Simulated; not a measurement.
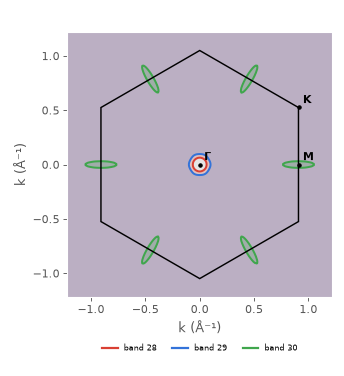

A single layer of HfTe2 (space group of the slab cell P-3m1): cut through the Fermi surface in the plane of the sheet, filled states shaded.

Computed with an electronic-structure code, DFT PBE, scalar-relativistic, plane waves, PAW; levels and slopes on a dense k mesh at the converged density. No spin polarisation. Mesh 54×54×1, interpolated with the band slopes. Cell and positions as given, without relaxation. The cell comes from a database of computed structures, not from a measurement.

Q: At which labelled points is each band filled?

A:
| band | Γ | K | M |
| --- | --- | --- | --- |
| band 28 | empty | filled | filled |
| band 29 | empty | filled | filled |
| band 30 | empty | empty | filled |

Spin-orbit coupling is left out; with Hf and Te it can split, shift or remove sheets. Band 30 ends within 0.03 eV of the Fermi level, so pockets and density of states there aren't settled.

Cost: the run behind this (3 atoms in its input) took 2.3 min of wall time on one thread of Arm Neoverse V1, with a peak memory of 1.1 GiB. The host was shared with other jobs. The program was a development build.
